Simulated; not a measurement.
**Mending a single-point calculation on GaN**

System: GaN (Fm-3m, 2 atoms in the cell).
Method of run A: DFT, PBE, plane waves, PAW, no spin polarisation.

The structure derives from an entry of the Crystallography Open Database. Some settings of this run were made unusual or wrong on purpose. The geometry comes from this level: r2SCAN. Text and figures count atoms from 1; the logs count them from 0 in places.

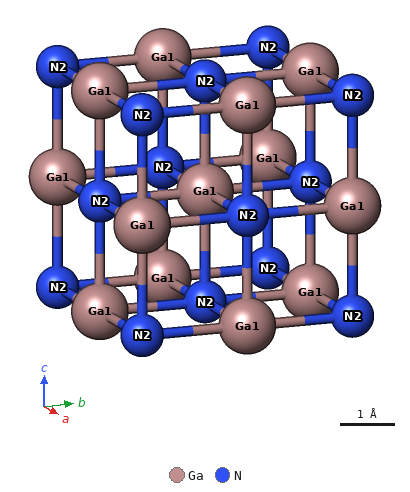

The structure (ball-and-stick view of the cell 4 times as large as that of the calculation, set on its symmetry axes, seen slightly off an axis; atoms are numbered from 1 in the order of the input).

### Input file, run A
```yaml
crystal:
  lattice:
    - [0.0, 2.1085153689, 2.1085153689]
    - [2.1085153689, 0.0, 2.1085153689]
    - [2.1085153689, 2.1085153689, 0.0]
  atoms:
    - { symbol: Ga, position: [0.5, 0.5, 0.5] }
    - { symbol: "N", position: [0.0, 0.0, 0.0] }
kpoints:
  mp_grid: { grid: [1, 1, 8] }
hamiltonian:
  xc: pbe
scf:
  occupations: { method: fixed }
  n_extra_bands: 4
output:
  forces: true
  stress: true
  eigenvalues: true
```

Command:
```bash
dft run input.yaml --threads 4 --pin off --max-ram 3686MiB --backend cpu --events-out ev --progress --plain --runs-dir out
```

Hardware: 4 threads of Arm Neoverse N1, 98 GiB of memory available, shared host.

### Output, shortened to warnings, some set-up lines, iterations and results (run A)
```
Warning: crystal.symmetry: narrowed to the stabiliser of the k-point mesh — unitary ops 48 → 12; excluded 36 operations that carry a point of the 1×1×8 mesh (shift [0, 0, 0]) off the mesh (the run samples exactly the mesh kpoints.mp_grid names, as under crystal.symmetry.detect: false, and its converged state has the mesh's symmetry, not the crystal's; ε∞, the Born charges and the force constants …
Basis set: ecut = 420 eV, 339 PW (Γ), exchange–correlation on 40×40×40 points (8 copies of the dense FFT grid, shifted against one another)
Symmetry: 12 space group operations
k-points: 5 of 8
Initial density: superposition of atomic densities (neutral atoms: chi_scale 0, normalization atom), corrected by the library's trained network
[...]
SCF iter   1: F=—  HF=-4160.136166 eV  |F-HF|=—  |Δ(HF+E_count)|=         —  Δρ=1.45e-1  dr2=2.80e0  ethr=1.77e-3  ⟨swp⟩=4.2  Hψ=322  notcnv=0  defer=3
SCF iter   2: F=—  HF=-4159.343062 eV  |F-HF|=—  |Δ(HF+E_count)|=   7.93e-1  Δρ=6.26e-2  dr2=3.26e-1  ethr=1.77e-3  ⟨swp⟩=3.2  Hψ=171  notcnv=0  defer=4
SCF iter   3: F=—  HF=-4159.279025 eV  |F-HF|=—  |Δ(HF+E_count)|=   6.40e-2  Δρ=2.92e-2  dr2=4.79e-2  ethr=1.77e-3  ⟨swp⟩=3.0  Hψ=139  notcnv=0  defer=4
SCF iter   4: F=—  HF=-4159.290766 eV  |F-HF|=—  |Δ(HF+E_count)|=   1.17e-2  Δρ=6.25e-3  dr2=3.13e-3  ethr=2.66e-4  ⟨swp⟩=2.0  Hψ=121  notcnv=0  defer=8
SCF iter   5: F=—  HF=-4159.289655 eV  |F-HF|=—  |Δ(HF+E_count)|=   1.11e-3  Δρ=9.37e-4  dr2=1.20e-4  ethr=1.74e-5  ⟨swp⟩=2.0  Hψ=123  notcnv=0  defer=8
SCF iter   6: F=—  HF=-4159.289751 eV  |F-HF|=—  |Δ(HF+E_count)|=   9.60e-5  Δρ=1.29e-4  dr2=2.46e-6  ethr=6.66e-7  ⟨swp⟩=2.2  Hψ=122  notcnv=0  defer=8
SCF iter   7: F=—  HF=-4159.289739 eV  |F-HF|=—  |Δ(HF+E_count)|=   1.22e-5  Δρ=2.24e-5  dr2=5.17e-8  ethr=5.56e-10  ⟨swp⟩=4.4  Hψ=367  notcnv=0
SCF iter   8: F=-4159.289739 eV  HF=-4159.289739 eV  |F-HF|=1.50e-10  |Δ(HF+E_count)|=   5.54e-8  Δρ=1.24e-6  dr2=1.25e-10  ethr=2.87e-10  ⟨swp⟩=3.2  Hψ=290  notcnv=0
SCF 1 converged in 8 iterations: F = -4159.289739 eV  dr2 = 1.25e-10
SCF converged after 8 iterations
Free energy (F): -4159.289739 eV
Harris-Foulkes:  -4159.289739 eV  (|F-HF|=1.50e-10)
Internal energy: -4159.289739 eV  (E = F + TS)
E sigma→0 (E₀):  -4159.289739 eV
Fermi energy:    14.900043 eV
--- Per-component energies (eV) ---
  E_band       = 60.478789
  E_kinetic    = 264.642508
  E_local      = -1666.984051  (includes V_loc(G=0)·N_el)
  E_nonlocal   = 473.252267
  E_hartree    = 782.986004
  E_xc         = -129.549390
  E_vxc        = -135.171795  (∫ρ·V_xc dr)
  E_paw        = -2123.170191  (= ΣΔE_a)
  E_vpaw       = -441.232095  (= ΣTr[D̂ρ^β])
  E_aug_tail   = -0.000101  (compensation charges beyond the density's cutoff)
  E_ewald      = -1760.466785
  E_smearing   = -0.000000  (= −TS)
  E_closure    = -0.000000  (closes the sum)
  Σ components = -4159.289739   (vs F -4159.289739, Δ=0.00e0)
--- Forces (eV/Å), atoms counted from 1 ---
  atom   1  Ga     0.00000000    -0.00000000    -0.00000000
  atom   2  N     -0.00000000    -0.00000000    -0.00000000
  max |Σ_I F_I| component: 2.25e-29 eV/Å
--- Stress (GPa, compression-positive) ---
       44.066845      12.268889     -12.268889
       12.268889      44.066845     -12.268889
      -12.268889     -12.268889      44.066845
  P = ⅓ Tr σ = 44.0668 GPa (440.668 kbar)
```

> Diagnose this run and give a change of the input that cures it.

Some settings of this run were drawn to be unusual or wrong. It converged; results that depend on the unusual settings are not reference values. The program warns: the k-point mesh lowers the symmetry that the run can use.

A run of the same system that converges differs from this input as follows (lines with − go, lines with + come):
```diff
-  mp_grid: { grid: [1, 1, 8] }
+  mp_grid: { grid: [8, 8, 8] }
```

### Output, shortened to warnings, some set-up lines, iterations and results (run B)
```
Basis set: ecut = 420 eV, 339 PW (Γ), exchange–correlation on 40×40×40 points (8 copies of the dense FFT grid, shifted against one another)
Symmetry: 48 space group operations
k-points: 29 of 512
Initial density: superposition of atomic densities (neutral atoms: chi_scale 0, normalization atom), corrected by the library's trained network
[...]
SCF iter   1: F=—  HF=-4166.944243 eV  |F-HF|=—  |Δ(HF+E_count)|=         —  Δρ=2.38e-3  dr2=3.82e-4  ethr=1.77e-3  ⟨swp⟩=4.3  Hψ=1785  notcnv=0  defer=32
SCF iter   2: F=—  HF=-4166.944195 eV  |F-HF|=—  |Δ(HF+E_count)|=   4.78e-5  Δρ=1.19e-3  dr2=8.37e-5  ethr=2.12e-6  ⟨swp⟩=2.1  Hψ=868  notcnv=0  defer=39
SCF iter   3: F=—  HF=-4166.944250 eV  |F-HF|=—  |Δ(HF+E_count)|=   5.54e-5  Δρ=1.42e-4  dr2=2.83e-6  ethr=4.65e-7  ⟨swp⟩=2.1  Hψ=643  notcnv=0  defer=13
SCF iter   4: F=—  HF=-4166.944249 eV  |F-HF|=—  |Δ(HF+E_count)|=   1.38e-6  Δρ=7.87e-5  dr2=1.05e-6  ethr=1.57e-8  ⟨swp⟩=2.0  Hψ=632  notcnv=0  defer=10
SCF iter   5: F=-4166.944248 eV  HF=-4166.944248 eV  |F-HF|=5.06e-8  |Δ(HF+E_count)|=   4.19e-7  Δρ=1.61e-5  dr2=2.93e-8  ethr=5.84e-9  ⟨swp⟩=2.7  Hψ=611  notcnv=0  defer=10
SCF iter   6: F=-4166.944248 eV  HF=-4166.944248 eV  |F-HF|=1.06e-10  |Δ(HF+E_count)|=   1.79e-8  Δρ=5.69e-6  dr2=2.96e-9  ethr=1.63e-10  ⟨swp⟩=4.4  Hψ=1825  notcnv=0
SCF 1 converged in 6 iterations: F = -4166.944248 eV  dr2 = 2.96e-9
SCF converged after 6 iterations
Free energy (F): -4166.944248 eV
Harris-Foulkes:  -4166.944248 eV  (|F-HF|=1.06e-10)
Internal energy: -4166.944248 eV  (E = F + TS)
E sigma→0 (E₀):  -4166.944248 eV
Fermi energy:    13.282848 eV
--- Per-component energies (eV) ---
  E_band       = 49.532398
  E_kinetic    = 248.627519
  E_local      = -1661.026836  (includes V_loc(G=0)·N_el)
  E_nonlocal   = 477.279041
  E_hartree    = 781.396060
  E_xc         = -128.704098
  E_vxc        = -134.270305  (∫ρ·V_xc dr)
  E_paw        = -2124.049026  (= ΣΔE_a)
  E_vpaw       = -443.870035  (= ΣTr[D̂ρ^β])
  E_aug_tail   = -0.000124  (compensation charges beyond the density's cutoff)
  E_ewald      = -1760.466785
  E_smearing   = -0.000000  (= −TS)
  E_closure    = -0.000000  (closes the sum)
  Σ components = -4166.944248   (vs F -4166.944248, Δ=0.00e0)
--- Forces (eV/Å), atoms counted from 1 ---
  atom   1  Ga     0.00000000     0.00000000     0.00000000
  atom   2  N     -0.00000000     0.00000000    -0.00000000
  max |Σ_I F_I| component: 8.35e-30 eV/Å
--- Stress (GPa, compression-positive) ---
        8.210023       0.000000      -0.000000
        0.000000       8.210023       0.000000
        0.000000      -0.000000       8.210023
  P = ⅓ Tr σ = 8.2100 GPa (82.100 kbar)
```

### The two runs side by side

```tsv
quantity	run A	run B
outcome	converged	converged
free energy per atom (eV)	−2079.6449	−2083.4721
gap on the mesh (eV)	1.93	0.66
pressure (GPa)	44.07	8.21
largest force (eV/Å)	0.000	0.000
SCF iterations	8	6
irreducible k-points	5	29
plane waves at Γ	339	339
```

The free energy of run B is 3827.3 meV per atom lower, which measures how much it depends on this numerical setting. The gap on the mesh goes from 1.93 to 0.66 eV. The pressure goes from 44.07 to 8.21 GPa. The SCF takes 6 iterations against 8. The irreducible k-points go from 5 to 29.

Notes on run B: The cell is under a pressure of 8.2 GPa at this level, so it is not at its volume of zero pressure.

Time and hardware: of two timed runs behind this (inputs of 2 atoms), the shorter took 0.49 s of wall time and the longer 0.61 s, on 4 threads of Arm Neoverse N1. For example: PBE single point, 0.61 s. The machines were shared, so the times are rough. The program was a development build.
